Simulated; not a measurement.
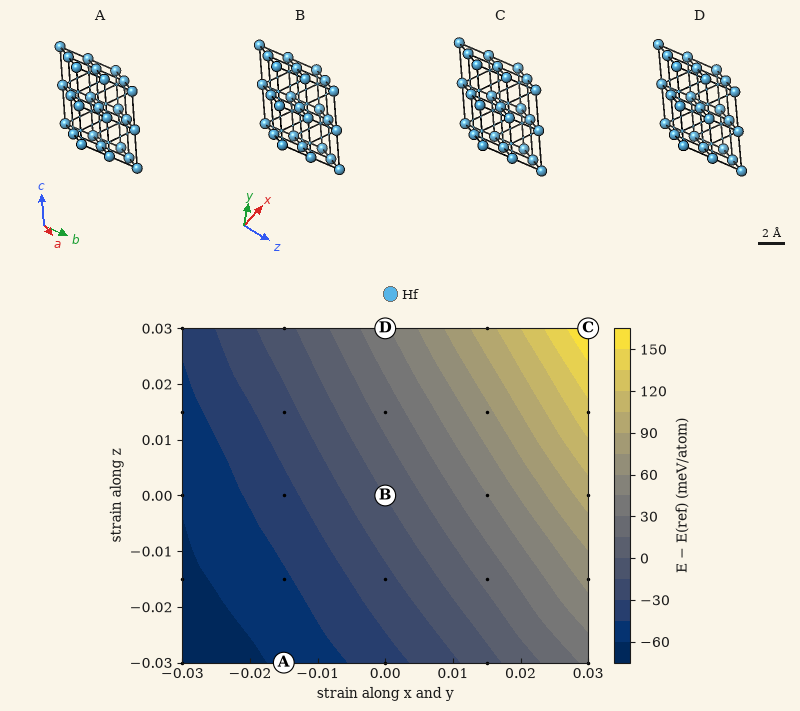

A scan of solid Hf (Im-3m): the cell is strained equally along x and y and separately along z, with the atoms kept at their fractional coordinates. x, y and z are the Cartesian axes of the input. The map is interpolated between the computed points (dots). The lettered frames are marked on it. Style: ball-and-stick. Shown: the cell of the calculation, repeated 2 × 2 × 2 with one cell outlined, slightly off an axis.

All numbers below come from an electronic-structure code, DFT PBEsol, scalar-relativistic, plane waves, PAW. Settings: plane-wave cutoff 420 eV; k-point mesh 18 × 18 × 18; occupations gaussian; smearing width 0.15 eV; no spin polarisation. Energies (free energies at the smearing named) are counted from the cell as listed in its source, which wasn't relaxed.

Q: Describe the energy landscape.

A: In pairs of (strain along x and y; strain along z): the lowest computed point lies at (−0.030, −0.030) (−67.3 meV/atom), the highest at (0.030, 0.030) (163.4 meV/atom). It lies on the edge of the grid, so the true minimum may be outside the range scanned. The pressure runs from −14.6 GPa at (0.030, 0.030) to −0.9 GPa at (−0.030, −0.030). The frames lie at A (−0.015, −0.030): −57.4 meV/atom, B (0.000, 0.000): 0.0 meV/atom, C (0.030, 0.030): 163.4 meV/atom, D (0.000, 0.030): 42.4 meV/atom.

Time and hardware: 25 of the runs behind this (PBEsol single point) took 4.4 to 17 s of wall time each (median 10 s), on one thread of Arm Neoverse V1. Launch command: `dft run input.yaml --threads 1 --pin off --max-ram 2560MiB --backend cpu --events-out ev --progress --plain --runs-dir out`. The hosts were shared, and the program was a development build.
